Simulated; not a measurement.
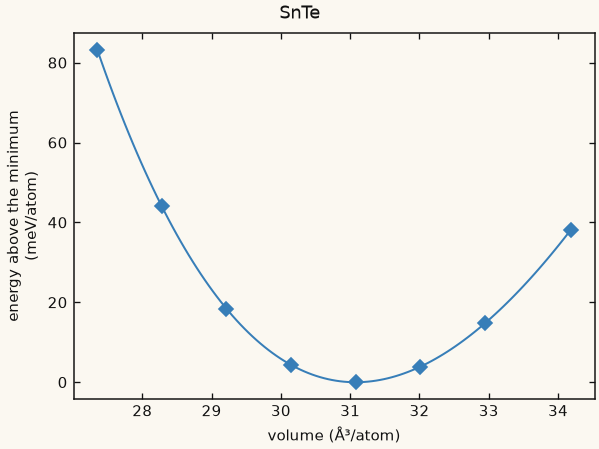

The picture above shows the energy above the minimum against volume for SnTe, space group Fm-3m (No. 225).

The given structure:
```yaml
crystal:
  lattice:
    - [0.00000, 3.14402, 3.14402]
    - [3.14402, 0.00000, 3.14402]
    - [3.14402, 3.14402, 0.00000]
  atoms:
    - { symbol: Sn, position: [0.00000, 0.00000, 0.00000] }
    - { symbol: Te, position: [0.50000, 0.50000, 0.50000] }
```

Calculation: third-order Birch-Murnaghan fit to density functional energies at scaled volumes of the given relaxed cell, shape and atoms relaxed at each volume (as far as symmetry leaves them free); energies count from the fitted minimum; plane waves with PAW datasets, Γ-centred k mesh. Level: PBEsol, no spin polarisation.

- wave cutoff: 420 eV
- k mesh: 10×10×10
- occupations: Gaussian
- smearing width: 0.01 eV

This calculation gives: equilibrium volume 31.08 Å³/atom and bulk modulus 47.0 GPa.

Now Sn is replaced by Bi on all its sites, which gives BiTe in the same structure. The second calculation uses k mesh 12×12×12 and smearing width 0.1 eV. How do these quantities change?

The equilibrium volume rises from 31.08 to 32.67 Å³/atom (+5.1 %) and the bulk modulus rises from 47.0 to 54.3 GPa (+16 %).

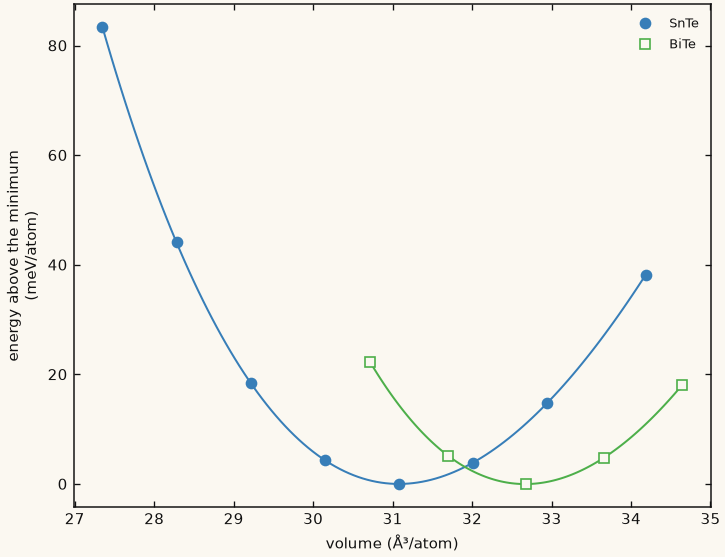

The two results together.

For SnTe, limits of the calculation: a crossing between the sampled k points may be missed; the gap is small or closes, and spin-orbit coupling could change it.

V0 and the bulk modulus come from third-order Birch–Murnaghan fits.

Wall-clock times with 2 atoms in the input, where recorded: PBEsol single point (11 runs), 2.1 to 3.3 s each on one thread; PBEsol cell relaxation (2 runs), 17 to 20 s each on 1 to 2 threads. They ran on various Arm Neoverse and Intel Xeon processors. Launch command of the longest: `dft run input.yaml --threads 1 --pin off --max-ram 4096MiB --backend cpu --events-out ev --progress --plain --runs-dir out`. The times give a sense of scale, and aren't a controlled comparison. The hosts were shared, and the program was a development build.
